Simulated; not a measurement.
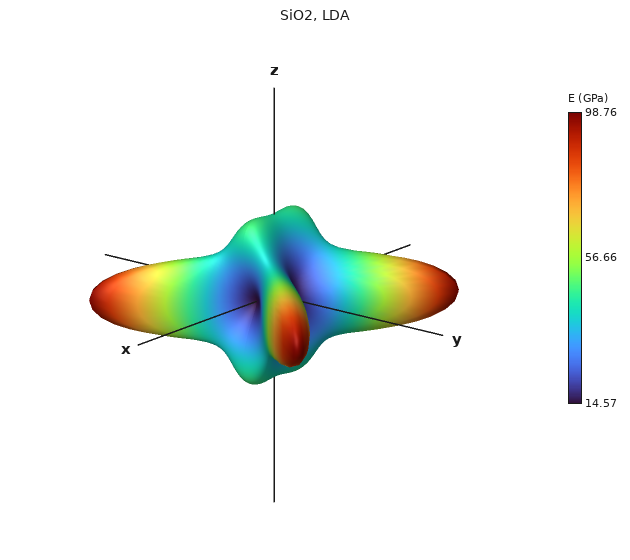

Plotted: Young's modulus as a surface whose radius and colour give its value in each direction for SiO₂, space group Ima2 (No. 46).

Structure:
```yaml
crystal:
  lattice:
    - [-4.89162, 4.26788, 2.54508]
    - [4.89162, -4.26788, 2.54508]
    - [4.89162, 4.26788, -2.54508]
  atoms:
    - { symbol: Si, position: [0.84904, 0.40819, 0.25795] }
    - { symbol: Si, position: [0.15024, 0.59109, 0.74205] }
    - { symbol: Si, position: [0.84904, 0.09109, 0.94085] }
    - { symbol: Si, position: [0.15024, 0.90819, 0.05915] }
    - { symbol: O, position: [0.50361, 0.23245, 0.15636] }
    - { symbol: O, position: [0.07609, 0.34725, 0.84364] }
    - { symbol: O, position: [0.50361, 0.84725, 0.77116] }
    - { symbol: O, position: [0.07609, 0.73245, 0.22884] }
    - { symbol: O, position: [0.87509, 0.22705, 0.14805] }
    - { symbol: O, position: [0.07900, 0.72705, 0.85195] }
    - { symbol: O, position: [0.93855, 0.43855, 0.50000] }
    - { symbol: O, position: [0.93855, 0.93855, 0.00000] }
```

Calculation: elastic stress-strain coefficients at zero temperature from small strains of the given cell, Voigt order xx yy zz yz xz xy, Cartesian axes of the cell vectors; plane waves with PAW datasets, Γ-centred k mesh. Level: LDA, no spin polarisation.

- wave cutoff: 420 eV
- k mesh: 6×6×6
- occupations: fixed
- ions: relaxed
- strain amplitude: 0.002

Q: Between which limits does E lie over all directions?

A: Over all directions E runs from 14.6 to 98.8 GPa, a ratio of 6.8, a strong anisotropy.

Q: What is E along the Cartesian axes and along their diagonal?

A: E is 14.6 GPa along x, 17.0 GPa along y and 44.5 GPa along z, and 39.8 GPa along the body diagonal x + y + z.

Time and hardware: a run of the LDA elastic-constant calculation behind this (12 atoms in its input) took 18 min of wall time on 4 threads of AMD EPYC 7R43 (Zen 3), with a peak memory of 1.1 GiB. The command was `dft run input.yaml --threads 4 --pin off --max-ram 12288MiB --backend cpu --events-out ev --progress --plain --runs-dir out`. The host was shared, and the program was a development build.
